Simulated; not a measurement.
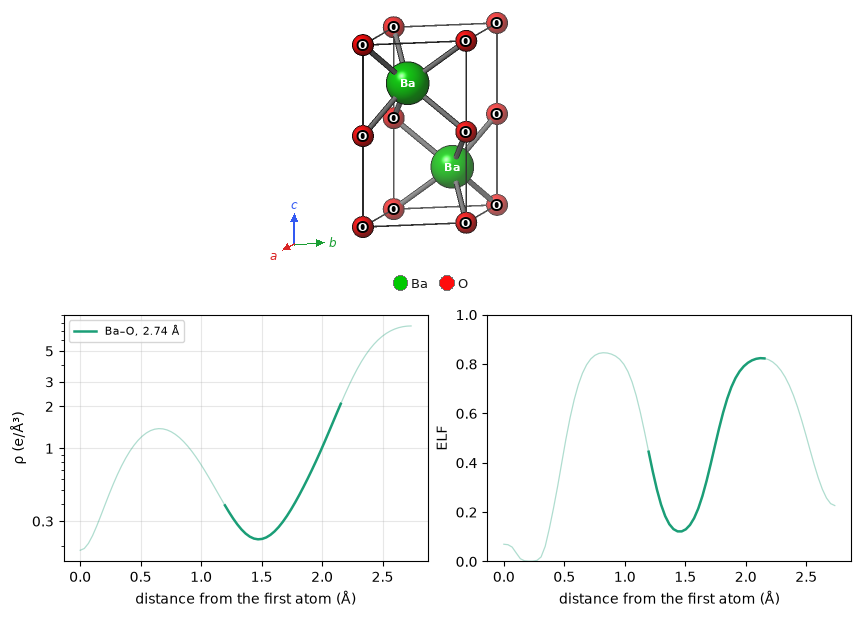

BaO. Valence pseudo-density and ELF along straight lines between neighbouring atoms. Thin, pale parts lie inside the atomic spheres. The structure is drawn too.

Space group P6₃/mmc; a structure from a database of computed crystals, not necessarily the ambient phase.

Theory: DFT, PBEsol, PAW with the program's default frozen-core files, scalar-relativistic; relaxation of cell and atoms.

In a PAW calculation such maps are meaningful between the atoms, not at the nuclei.

The calculation's input:

```
crystal:
  lattice:
    - [3.74645153764, 0.0, 0.0]
    - [-1.87322576882, 3.24452220564, 0.0]
    - [0.0, 0.0, 6.53814833979]
  atoms:
    - { symbol: Ba, position: [0.333333333333, 0.666666666667, 0.25] }
    - { symbol: Ba, position: [0.666666666667, 0.333333333333, 0.75] }
    - { symbol: O, position: [0.0, 0.0, 0.5] }
    - { symbol: O, position: [0.0, 0.0, 0.0] }
kpoints:
  mp_grid: { grid: [8, 8, 4] }
scf:
  occupations: { method: fixed }
hamiltonian:
  xc: pbesol
  pseudopotentials: { kind: paw }
relax:
  f_tol: 0.002
  max_steps: 80
  cell: { p_target: -2 }
output:
  forces: true
  stress: true
  write_density: true
  write_potential: true
  elf: true
  volumetric_format: npy
```

Command:

```sh
dft run input.yaml --threads 1 --pin off --max-ram 3072MiB --backend cpu --events-out ev --progress --plain --runs-dir out
```

Below, planes, directions and counts refer to the conventional cell (a = 3.78 Å, b = 3.78 Å, c = 6.59 Å, α = 90.00°, β = 90.00°, γ = 120.00°).

The fields are those of the run's last geometry, not of the input's.

> What can be read from the curves?

Ba–O (2.74 Å): the density is about 0.24 e/Å³ at the midpoint; the ELF is about 0.15 at the midpoint: an ionic contact with no shared pair.

Run time: the PBEsol relaxation behind this (4 atoms in its input) needed 24 s of wall time on one thread of Arm Neoverse V1, with a peak memory of 0.36 GiB. The host was shared, so the time is rough. The program was a development build.
